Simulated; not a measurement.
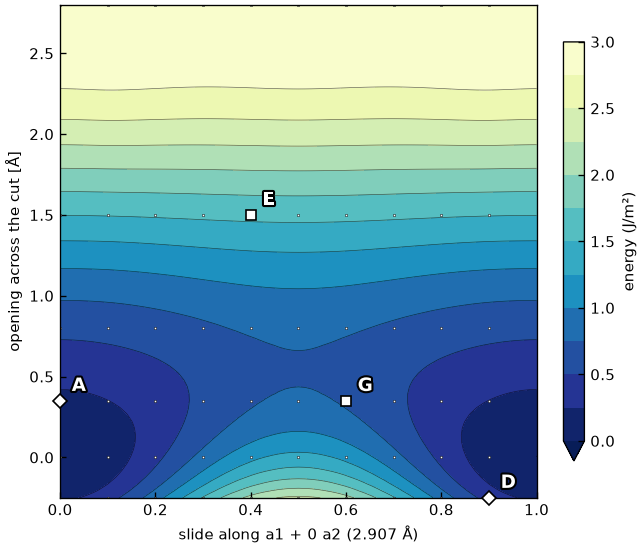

Ti (Fm-3m, No. 225; 6 atoms in the cell). Rigid slide and opening across a plane, one cut a cell; the plane is (0 0 1) of the conventional cell. First axis: slide along a1 + 0 a2 (2.907 Å). Second axis: opening across the cut. Nothing is relaxed (rigid halves). Grid: 10 × 6 points; 36 points were computed and 24 follow by symmetry. Points are written as (first, second). All energies are given in J/m² relative to the lowest grid point. Method: DFT PBE, scalar-relativistic, plane waves, PAW. Settings: cutoff 520 eV, k-mesh 15×15×4 in the order of the run's cell vectors, gaussian smearing 0.15 eV, no spin polarisation.

Drawn: filled contours, dots at the grid points, lettered points. Between grid points the surface is interpolated.

**Is G the lowest point of the computed grid?**

No. G lies 0.72 J/m² above the lowest grid point, which is at (0.0, 0.00 Å).

**What kind of point is each of A, E: minimum, saddle, maximum or slope?**

A: on a slope; E: on a slope. (In these two coordinates alone; a stationary point may lie a little off the grid point.)

PAW datasets: the set soft_1.

The run behind this (6 atoms in its input) needed 22 min of wall time on 2 threads of Intel Xeon Platinum 8488C (Sapphire Rapids). The command was `dft run input.yaml --threads 2 --pin off --max-ram 4096MiB --backend cpu --events-out ev --progress --plain --runs-dir out`. The host was shared, so the time is rough. The program was a development build.
